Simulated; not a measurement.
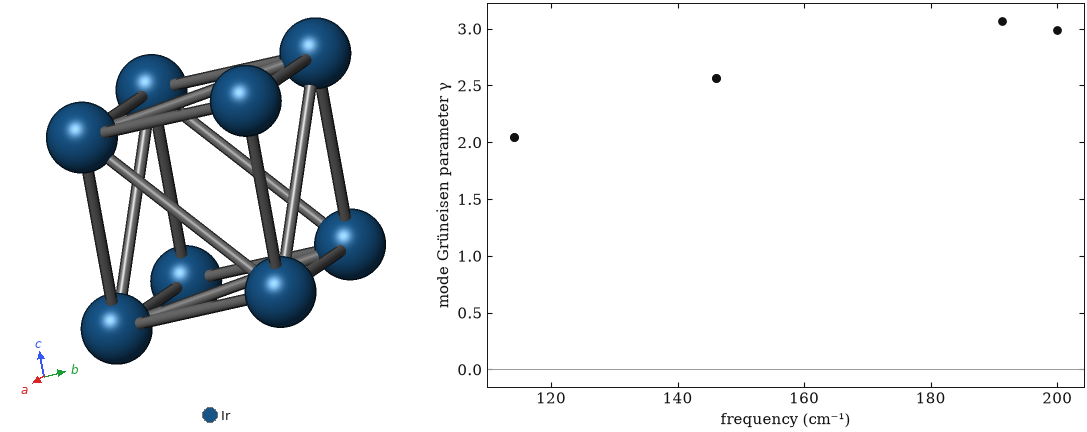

Plotted: mode Grüneisen parameters against frequency for Ir, space group Fm-3m (No. 225). The cell is drawn beside the plot.

Structure:
```xyz
1
Lattice="0.0000 1.9161 1.9161 1.9161 0.0000 1.9161 1.9161 1.9161 0.0000" Properties=species:S:1:pos:R:3 pbc="T T T"
Ir    0.0000    0.0000    0.0000
```

How it was computed, with an electronic-structure code: mode Grüneisen parameters, minus d ln(frequency) over d ln(volume), from cells at 0.98 and 1.02 times the rest volume with shape and atoms relaxed, modes matched by rank; plane waves with PAW datasets, Γ-centred k mesh. Level: PBEsol, no spin polarisation.

wave cutoff 420 eV; k mesh 20×20×20; occupations Fermi–Dirac; smearing width 0.15 eV; phonon method linear response; q mesh 2×2×2.

What range do the mode Grüneisen parameters cover, and does any mode soften under pressure?

Answer. They run from 2.05 to 3.07; none is negative, so every mode shown stiffens under compression.

Limits of the calculation: metal sensitive to the k mesh.

The computed values:

| at | frequency (cm⁻¹) | γ |
| --- | --- | --- |
| (0 0 −0.5) | 114.2 | 2.05 |
| (0 0 −0.5) | 114.2 | 2.05 |
| (0 0 −0.5) | 199.9 | 2.99 |
| (0 −0.5 −0.5) | 146.0 | 2.57 |
| (0 −0.5 −0.5) | 146.0 | 2.57 |
| (0 −0.5 −0.5) | 191.2 | 3.07 |

Wall times: PBEsol single point (2 runs), 1.4 s each; PBEsol cell relaxation, 6 s; PBEsol phonon run (3 runs), 42 to 52 s each. They ran on one thread of Intel Xeon 6975P-C (Granite Rapids). Each time covers all that its run computed. The hosts were shared, so the times are rough. The program was a development build.
